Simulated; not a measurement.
**Geometry relaxation, with input and output: TaN (part 3 of 3)**

Continued. System: TaN (slab, 24 atoms in the cell). Method: DFT PBE, scalar-relativistic, plane waves, PAW, no spin polarisation; cutoff 420 eV, 4×4×1 k-mesh, Gaussian smearing of 0.1 eV. The structure derives from an entry of the Crystallography Open Database. The input holds or restrains some coordinates. It belongs to a series of runs on one base structure; here: clean slab, lower planes held.

Geometry of the input (Å; fractional positions):
```
6.2470  0.0000  0.0000
-3.1235  5.4100  0.0000
0.0000  0.0000  22.3758
Ta 0.1667  0.3333  0.3575
Ta 0.1667  0.8333  0.3575
Ta 0.6667  0.3333  0.3575
Ta 0.6667  0.8333  0.3575
N  0.3333  0.1667  0.4145
N  0.3333  0.6667  0.4145
N  0.8333  0.1667  0.4145
N  0.8333  0.6667  0.4145
Ta 0.5000  0.5000  0.4715
Ta 0.5000  0.0000  0.4715
Ta -0.0000  0.5000  0.4715
Ta 0.0000  0.0000  0.4715
N  0.6667  0.3333  0.5285
N  0.6667  0.8333  0.5285
N  0.1667  0.3333  0.5285
N  0.1667  0.8333  0.5285
Ta 0.8333  0.6667  0.5855
Ta 0.8333  0.1667  0.5855
Ta 0.3333  0.6667  0.5855
Ta 0.3333  0.1667  0.5855
N  -0.0000  0.5000  0.6425
N  0.0000  0.0000  0.6425
N  0.5000  0.5000  0.6425
N  0.5000  0.0000  0.6425
```

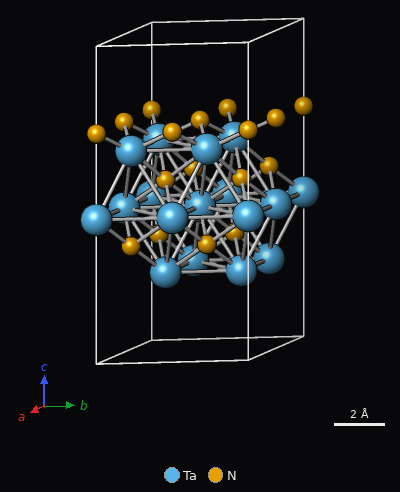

The geometry at step 3 of the log (ball-and-stick view of the cell of the calculation, with the vacuum cut short, seen slightly off an axis).

**Output, continued**
```
  k-point 2: bands = ["-65.6995", "-65.6995", "-65.6814", "-65.6814", "-65.6025", "-65.6025", "-65.5846", "-65.5846", "-64.9612", "-64.9612", "-64.9452", "-64.9452", "-32.5758", "-32.5758", "-32.4740", "-32.4740", "-32.4124", "-32.4124", "-32.3883", "-32.3883", "-32.3301", "-32.3301", "-32.2475", "-32.2475", "-32.2449", "-32.2449", "-32.1811", "-32.1811", "-32.1318", "-32.1318", "-32.1065", "-32.1065", "-32.0959", "-32.0959", "-31.9868", "-31.9868", "-31.6122", "-31.6122", "-31.5900", "-31.5900", "-31.5367", "-31.5367", "-31.3812", "-31.3812", "-31.3394", "-31.3394", "-31.1789", "-31.1789", "-13.4207", "-13.4207", "-12.8290", "-12.8290", "-12.7925", "-12.7925", "-12.5933", "-12.5933", "-11.1192", "-11.1192", "-10.7814", "-10.7814", "-4.5841", "-4.5841", "-4.4665", "-4.4665", "-3.8339", "-3.8339", "-3.7406", "-3.7406", "-3.2027", "-3.2027", "-3.1780", "-3.1780", "-2.9589", "-2.9589", "-2.7826", "-2.7826", "-2.7396", "-2.7396", "-2.4074", "-2.4074", "-2.3979", "-2.3979", "-1.7540", "-1.7540", "-1.7147", "-1.7147", "-1.2543", "-1.2543", "-0.2462", "-0.2462", "0.0908", "0.0908", "0.1422", "0.1422", "0.5046", "0.5046", "1.3817", "1.3817", "2.0356", "2.0356", "2.2499", "2.2499", "2.5604", "2.5604", "3.4300", "3.4300", "3.6864", "3.6864", "4.1206", "4.1206", "4.2821", "4.2821", "4.3642", "4.3642", "4.7227", "4.7227", "4.7250", "4.7250", "5.0162", "5.0162", "5.5366", "5.5366", "5.6355", "5.6355", "5.8333", "5.8333", "6.0500", "6.0500", "6.2177", "6.2177", "6.2856", "6.2856"]
  k-point 3: bands = ["-65.7033", "-65.6905", "-65.6905", "-65.6776", "-65.6062", "-65.5935", "-65.5935", "-65.5808", "-64.9645", "-64.9532", "-64.9532", "-64.9419", "-32.5815", "-32.5150", "-32.5150", "-32.4737", "-32.4205", "-32.4146", "-32.4146", "-32.4092", "-32.3226", "-32.3004", "-32.3004", "-32.2669", "-32.2009", "-32.2009", "-32.1948", "-32.1933", "-32.1200", "-32.1045", "-32.1025", "-32.1025", "-32.1016", "-32.0550", "-32.0550", "-31.9847", "-31.6166", "-31.6011", "-31.6011", "-31.5855", "-31.5432", "-31.4803", "-31.4803", "-31.3989", "-31.3192", "-31.2375", "-31.2375", "-31.1754", "-13.5779", "-13.0602", "-13.0602", "-12.8145", "-12.8054", "-12.7389", "-12.7389", "-12.4741", "-11.1608", "-10.9813", "-10.9813", "-10.6801", "-4.6589", "-4.4985", "-4.4388", "-4.4388", "-3.8389", "-3.8389", "-3.7989", "-3.7282", "-3.4217", "-3.3886", "-3.3886", "-2.9214", "-2.8706", "-2.8206", "-2.7808", "-2.7808", "-2.5260", "-2.4966", "-2.4014", "-2.3785", "-2.3785", "-2.1575", "-2.1575", "-1.8942", "-1.6466", "-1.5811", "-1.5811", "-1.4762", "-0.2173", "0.0097", "0.0097", "0.1400", "0.1847", "0.1847", "0.2337", "0.6032", "1.5096", "1.5096", "1.5882", "2.1402", "2.3139", "2.4571", "2.4571", "3.0676", "3.1593", "3.6322", "3.6322", "3.7379", "3.7793", "3.7793", "3.8404", "4.3082", "4.5711", "4.6506", "4.7793", "4.9368", "4.9368", "5.1691", "5.1691", "5.1702", "5.3422", "5.4051", "5.5259", "5.5830", "5.7062", "5.7062", "5.9170", "5.9854", "5.9854", "6.1308", "6.2489", "6.2489"]
--- Relaxed structure (5 steps of the walk, 5 accepted, 0 SCFs on fresh bases) ---
  F+E_penalty+E_count = -123807.37471319 eV   max|allowed force component| = 1.859e-3 eV/Å
  atoms:
    - { symbol: Ta, position: [0.16666666666666669, 0.3333333333333334, 0.3575294453] }
    - { symbol: Ta, position: [0.16666666666666663, 0.8333333333333334, 0.3575294453] }
    - { symbol: Ta, position: [0.6666666666666665, 0.3333333333333334, 0.3575294453] }
    - { symbol: Ta, position: [0.6666666666666665, 0.8333333333333334, 0.3575294453] }
    - { symbol: N, position: [0.33333333333333337, 0.16666666666666666, 0.4145176672] }
    - { symbol: N, position: [0.33333333333333337, 0.6666666666666666, 0.4145176672] }
    - { symbol: N, position: [0.8333333333333335, 0.16666666666666666, 0.4145176672] }
    - { symbol: N, position: [0.8333333333333335, 0.6666666666666666, 0.4145176672] }
    - { symbol: Ta, position: [0.5, 0.5, 0.4715058891] }
    - { symbol: Ta, position: [0.5, 0.0, 0.4715058891] }
    - { symbol: Ta, position: [0.0, 0.5, 0.4715058891] }
    - { symbol: Ta, position: [0.0, 0.0, 0.4715058891] }
    - { symbol: N, position: [0.6666666666666665, 0.3333333333333334, 0.528111258908995] }
    - { symbol: N, position: [0.6666666666666665, 0.8333333333333334, 0.528111258908995] }
    - { symbol: N, position: [0.16666666666666669, 0.3333333333333334, 0.528111258908995] }
    - { symbol: N, position: [0.16666666666666663, 0.8333333333333334, 0.528111258908995] }
    - { symbol: Ta, position: [0.8333333333333335, 0.6666666666666666, 0.5908693901417285] }
    - { symbol: Ta, position: [0.8333333333333335, 0.16666666666666666, 0.5908693901417285] }
    - { symbol: Ta, position: [0.33333333333333337, 0.6666666666666666, 0.5908693901417285] }
    - { symbol: Ta, position: [0.33333333333333337, 0.16666666666666666, 0.5908693901417285] }
    - { symbol: N, position: [0.0, 0.5, 0.6313009752056814] }
    - { symbol: N, position: [-5.128917272268567e-18, 1.355538376609968e-31, 0.6313009752056814] }
    - { symbol: N, position: [0.5, 0.5, 0.6313009752056814] }
    - { symbol: N, position: [0.5, 1.3628955567433577e-31, 0.6313009752056814] }
```

**Trajectory as extended XYZ (Å, eV, eV/Å), 5 frames, from step=1 to step=5**
```
24
Lattice="6.2470 0.0000 0.0000 -3.1235 5.4100 0.0000 0.0000 0.0000 22.3758" Properties=species:S:1:pos:R:3:forces:R:3 step=1 energy=-123803.43326
Ta    0.0000    1.8033    8.0000    0.0000   0.0000   0.4856
Ta   -1.5617    4.5084    8.0000    0.0000   0.0000   0.4856
Ta    3.1235    1.8033    8.0000    0.0000   0.0000   0.4856
Ta    1.5617    4.5084    8.0000    0.0000   0.0000   0.4856
N     1.5617    0.9017    9.2752    0.0000   0.0000  -0.7286
N     0.0000    3.6067    9.2752    0.0000   0.0000  -0.7286
N     4.6852    0.9017    9.2752    0.0000   0.0000  -0.7286
N     3.1235    3.6067    9.2752    0.0000   0.0000  -0.7286
Ta    1.5617    2.7050   10.5503    0.0000   0.0000   0.0505
Ta    3.1235    0.0000   10.5503    0.0000   0.0000   0.0505
Ta   -1.5617    2.7050   10.5503    0.0000   0.0000   0.0505
Ta    0.0000    0.0000   10.5503    0.0000   0.0000   0.0505
N     3.1235    1.8033   11.8255    0.0000   0.0000  -0.5510
N     1.5617    4.5084   11.8255    0.0000   0.0000  -0.5510
N     0.0000    1.8033   11.8255    0.0000   0.0000  -0.5510
N    -1.5617    4.5084   11.8255    0.0000   0.0000  -0.5510
Ta    3.1235    3.6067   13.1006    0.0000   0.0000   5.4355
Ta    4.6852    0.9017   13.1006    0.0000   0.0000   5.4355
Ta    0.0000    3.6067   13.1006    0.0000   0.0000   5.4355
Ta    1.5617    0.9017   13.1006    0.0000   0.0000   5.4355
N    -1.5617    2.7050   14.3758    0.0000   0.0000  -4.6922
N     0.0000    0.0000   14.3758    0.0000   0.0000  -4.6922
N     1.5617    2.7050   14.3758    0.0000   0.0000  -4.6922
N     3.1235    0.0000   14.3758    0.0000   0.0000  -4.6922
24
Lattice="6.2470 0.0000 0.0000 -3.1235 5.4100 0.0000 0.0000 0.0000 22.3758" Properties=species:S:1:pos:R:3:forces:R:3 step=2 energy=-123807.29932
Ta    0.0000    1.8033    8.0000    0.0000   0.0000   0.7330
Ta   -1.5617    4.5084    8.0000    0.0000   0.0000   0.7330
Ta    3.1235    1.8033    8.0000    0.0000   0.0000   0.7330
Ta    1.5617    4.5084    8.0000    0.0000   0.0000   0.7330
N     1.5617    0.9017    9.2752    0.0000   0.0000  -0.6688
N     0.0000    3.6067    9.2752    0.0000   0.0000  -0.6688
N     4.6852    0.9017    9.2752    0.0000   0.0000  -0.6688
N     3.1235    3.6067    9.2752    0.0000   0.0000  -0.6688
Ta    1.5617    2.7050   10.5503    0.0000   0.0000   0.2923
Ta    3.1235    0.0000   10.5503    0.0000   0.0000   0.2923
Ta   -1.5617    2.7050   10.5503    0.0000   0.0000   0.2923
Ta    0.0000    0.0000   10.5503    0.0000   0.0000   0.2923
N     3.1235    1.8033   11.8567    0.0000   0.0000  -0.3208
N     1.5617    4.5084   11.8567    0.0000   0.0000  -0.3208
N     0.0000    1.8033   11.8567    0.0000   0.0000  -0.3208
N    -1.5617    4.5084   11.8567    0.0000   0.0000  -0.3208
Ta    3.1235    3.6067   13.2374    0.0000   0.0000   0.5790
Ta    4.6852    0.9017   13.2374    0.0000   0.0000   0.5790
Ta    0.0000    3.6067   13.2374    0.0000   0.0000   0.5790
Ta    1.5617    0.9017   13.2374    0.0000   0.0000   0.5790
N    -1.5617    2.7050   14.1810    0.0000   0.0000  -0.6157
N     0.0000    0.0000   14.1810    0.0000   0.0000  -0.6157
N     1.5617    2.7050   14.1810    0.0000   0.0000  -0.6157
N     3.1235    0.0000   14.1810    0.0000   0.0000  -0.6157
24
Lattice="6.2470 0.0000 0.0000 -3.1235 5.4100 0.0000 0.0000 0.0000 22.3758" Properties=species:S:1:pos:R:3:forces:R:3 step=3 energy=-123807.36399
Ta    0.0000    1.8033    8.0000    0.0000   0.0000   0.6522
Ta   -1.5617    4.5084    8.0000    0.0000   0.0000   0.6522
Ta    3.1235    1.8033    8.0000    0.0000   0.0000   0.6522
Ta    1.5617    4.5084    8.0000    0.0000   0.0000   0.6522
N     1.5617    0.9017    9.2752    0.0000   0.0000  -0.7010
N     0.0000    3.6067    9.2752    0.0000   0.0000  -0.7010
N     4.6852    0.9017    9.2752    0.0000   0.0000  -0.7010
N     3.1235    3.6067    9.2752    0.0000   0.0000  -0.7010
Ta    1.5617    2.7050   10.5503    0.0000   0.0000  -0.0498
Ta    3.1235    0.0000   10.5503    0.0000   0.0000  -0.0498
Ta   -1.5617    2.7050   10.5503    0.0000   0.0000  -0.0498
Ta    0.0000    0.0000   10.5503    0.0000   0.0000  -0.0498
N     3.1235    1.8033   11.8178    0.0000   0.0000  -0.1283
N     1.5617    4.5084   11.8178    0.0000   0.0000  -0.1283
N     0.0000    1.8033   11.8178    0.0000   0.0000  -0.1283
N    -1.5617    4.5084   11.8178    0.0000   0.0000  -0.1283
Ta    3.1235    3.6067   13.1995    0.0000   0.0000   0.1167
Ta    4.6852    0.9017   13.1995    0.0000   0.0000   0.1167
Ta    0.0000    3.6067   13.1995    0.0000   0.0000   0.1167
Ta    1.5617    0.9017   13.1995    0.0000   0.0000   0.1167
N    -1.5617    2.7050   14.1006    0.0000   0.0000   0.1103
N     0.0000    0.0000   14.1006    0.0000   0.0000   0.1103
N     1.5617    2.7050   14.1006    0.0000   0.0000   0.1103
N     3.1235    0.0000   14.1006    0.0000   0.0000   0.1103
24
Lattice="6.2470 0.0000 0.0000 -3.1235 5.4100 0.0000 0.0000 0.0000 22.3758" Properties=species:S:1:pos:R:3:forces:R:3 step=4 energy=-123807.37322
Ta    0.0000    1.8033    8.0000    0.0000   0.0000   0.6833
Ta   -1.5617    4.5084    8.0000    0.0000   0.0000   0.6833
Ta    3.1235    1.8033    8.0000    0.0000   0.0000   0.6833
Ta    1.5617    4.5084    8.0000    0.0000   0.0000   0.6833
N     1.5617    0.9017    9.2752    0.0000   0.0000  -0.7119
N     0.0000    3.6067    9.2752    0.0000   0.0000  -0.7119
N     4.6852    0.9017    9.2752    0.0000   0.0000  -0.7119
N     3.1235    3.6067    9.2752    0.0000   0.0000  -0.7119
Ta    1.5617    2.7050   10.5503    0.0000   0.0000  -0.0631
Ta    3.1235    0.0000   10.5503    0.0000   0.0000  -0.0631
Ta   -1.5617    2.7050   10.5503    0.0000   0.0000  -0.0631
Ta    0.0000    0.0000   10.5503    0.0000   0.0000  -0.0631
N     3.1235    1.8033   11.8085    0.0000   0.0000   0.0660
N     1.5617    4.5084   11.8085    0.0000   0.0000   0.0660
N     0.0000    1.8033   11.8085    0.0000   0.0000   0.0660
N    -1.5617    4.5084   11.8085    0.0000   0.0000   0.0660
Ta    3.1235    3.6067   13.2140    0.0000   0.0000   0.0154
Ta    4.6852    0.9017   13.2140    0.0000   0.0000   0.0154
Ta    0.0000    3.6067   13.2140    0.0000   0.0000   0.0154
Ta    1.5617    0.9017   13.2140    0.0000   0.0000   0.0154
N    -1.5617    2.7050   14.1187    0.0000   0.0000   0.0104
N     0.0000    0.0000   14.1187    0.0000   0.0000   0.0104
N     1.5617    2.7050   14.1187    0.0000   0.0000   0.0104
N     3.1235    0.0000   14.1187    0.0000   0.0000   0.0104
24
Lattice="6.2470 0.0000 0.0000 -3.1235 5.4100 0.0000 0.0000 0.0000 22.3758" Properties=species:S:1:pos:R:3:forces:R:3 step=5 energy=-123807.37471
Ta    0.0000    1.8033    8.0000    0.0000   0.0000   0.7048
Ta   -1.5617    4.5084    8.0000    0.0000   0.0000   0.7048
Ta    3.1235    1.8033    8.0000    0.0000   0.0000   0.7048
Ta    1.5617    4.5084    8.0000    0.0000   0.0000   0.7048
N     1.5617    0.9017    9.2752    0.0000   0.0000  -0.7052
N     0.0000    3.6067    9.2752    0.0000   0.0000  -0.7052
N     4.6852    0.9017    9.2752    0.0000   0.0000  -0.7052
N     3.1235    3.6067    9.2752    0.0000   0.0000  -0.7052
Ta    1.5617    2.7050   10.5503    0.0000   0.0000  -0.0014
Ta    3.1235    0.0000   10.5503    0.0000   0.0000  -0.0014
Ta   -1.5617    2.7050   10.5503    0.0000   0.0000  -0.0014
Ta    0.0000    0.0000   10.5503    0.0000   0.0000  -0.0014
N     3.1235    1.8033   11.8169    0.0000   0.0000   0.0011
N     1.5617    4.5084   11.8169    0.0000   0.0000   0.0011
N     0.0000    1.8033   11.8169    0.0000   0.0000   0.0011
N    -1.5617    4.5084   11.8169    0.0000   0.0000   0.0011
Ta    3.1235    3.6067   13.2212    0.0000   0.0000  -0.0012
Ta    4.6852    0.9017   13.2212    0.0000   0.0000  -0.0012
Ta    0.0000    3.6067   13.2212    0.0000   0.0000  -0.0012
Ta    1.5617    0.9017   13.2212    0.0000   0.0000  -0.0012
N    -1.5617    2.7050   14.1259    0.0000   0.0000   0.0019
N     0.0000    0.0000   14.1259    0.0000   0.0000   0.0019
N     1.5617    2.7050   14.1259    0.0000   0.0000   0.0019
N     3.1235    0.0000   14.1259    0.0000   0.0000   0.0019
```

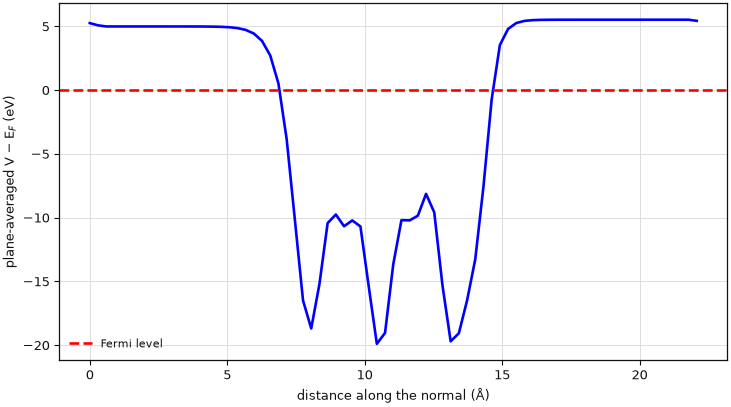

Plane average of the electrostatic potential energy of an electron across the cell, from the Fermi level. The vacuum level lies 5.53 eV above the Fermi level on the upper side and 5.00 eV on the lower.

Cost: a run of the PBE relaxation behind this (24 atoms in its input) took 68 s of wall time on 4 threads of Arm Neoverse V1, with a peak memory of 1.7 GiB. Command: `dft run input.yaml --threads 4 --pin off --max-ram 10240MiB --backend cpu --events-out ev --progress --plain --runs-dir out`. The host was shared with other jobs. The program was a development build.
